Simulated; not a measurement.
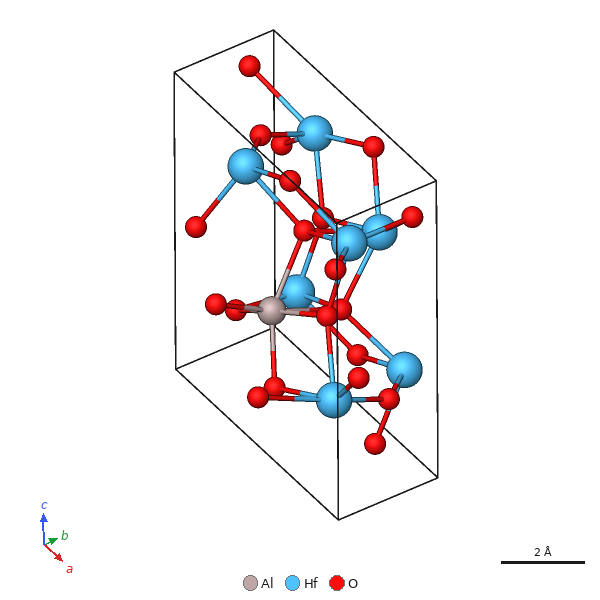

Ball-and-stick drawing of the structure, looking slightly off an axis. The edges of the supercell are marked. The host is HfO2, in a cell of 24 sites, and the cell carries a charge of -1.

Name the defect and give its surroundings.

Answer. Aluminium on a hafnium site (a substitutional impurity). It is bonded to six O at about 1.9 to 2.3 Å. Some metal-metal contacts may not be counted.

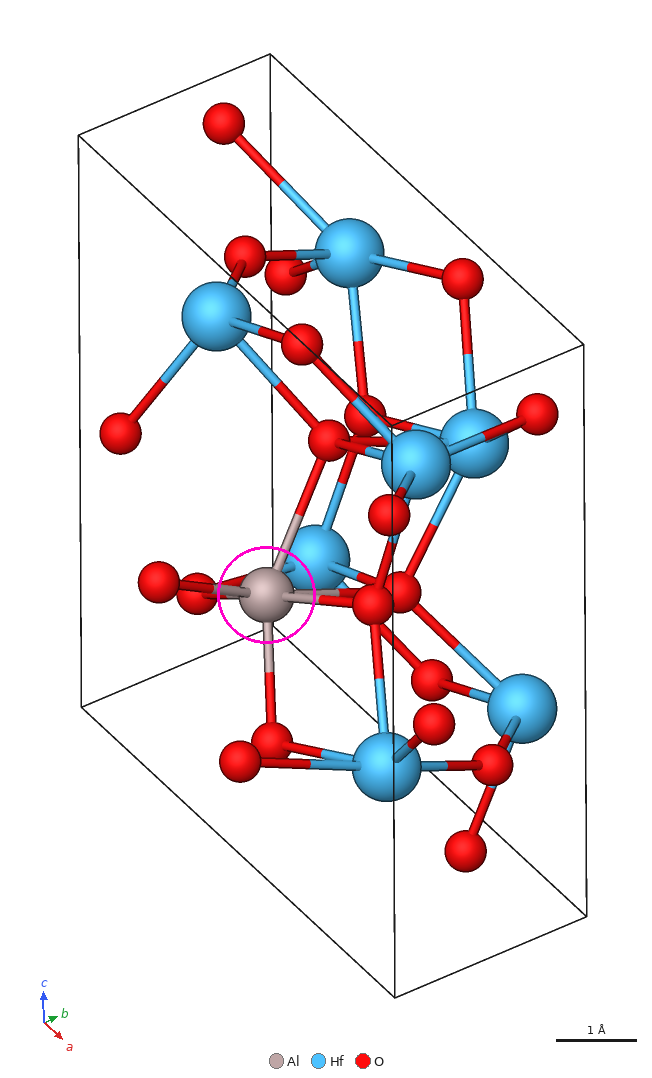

The same cell with a ring at the defect's site.

The atoms were relaxed in the host's cell with DFT PBEsol, scalar-relativistic, plane waves, PAW.

Timing: the PBEsol relaxation behind this (24 atoms in its input) needed 18 s (wall time) on 8 threads of AMD EPYC 9B14 (Zen 4), with a peak memory of 1.3 GiB. The machine was shared with other jobs. The program was a development build.
